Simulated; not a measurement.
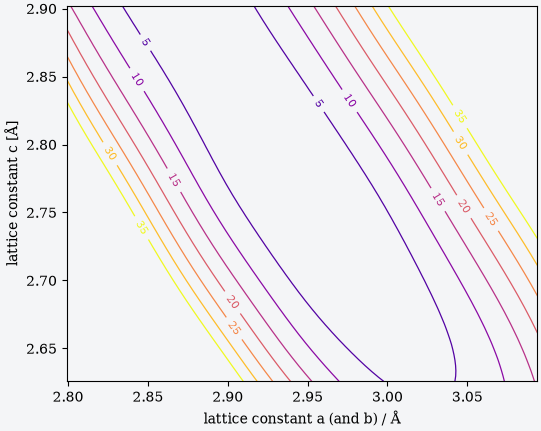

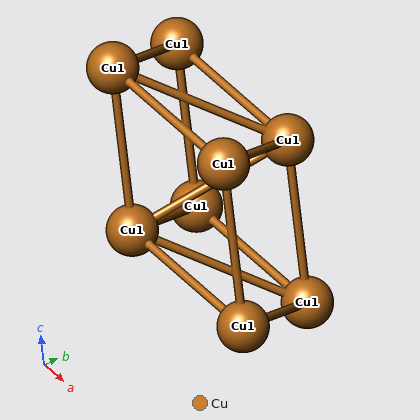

Energy landscape of Cu (I4/mmm, No. 139; 1 atom in the cell). The energy is mapped over the lattice constants a and c of the conventional cell. First axis: lattice constant a (and b). Second axis: lattice constant c. Nothing is relaxed (symmetry fixes all fractional coordinates). The scan uses a 7 × 7 grid. Energies: meV/atom, counted from the lowest grid point. Theory: DFT PBE, scalar-relativistic, plane waves, PAW. Settings: cutoff 520 eV, k-mesh 22×22×22, gaussian smearing 0.15 eV, no spin polarisation.

The picture shows contour lines labelled in meV/atom (none above 35). Between grid points the surface is interpolated. The second picture is the structure at the lowest point

### Where are the wells?

The lowest grid point is at lattice constant a (and b) = 2.947 Å, lattice constant c = 2.764 Å. Other grid points that lie below all their computed neighbours, which need not make them true minima: lattice constant a (and b) = 2.897 Å, lattice constant c = 2.856 Å (0.8 meV/atom higher); lattice constant a (and b) = 2.996 Å, lattice constant c = 2.672 Å (1.6 meV/atom higher). The highest grid point, lattice constant a (and b) = 2.799 Å, lattice constant c = 2.626 Å, lies 145 meV/atom above the lowest.

Time for the 49 points that were run: 10 min on 1 thread of Arm Neoverse V1 (shared host).

PAW datasets: the set soft_1.
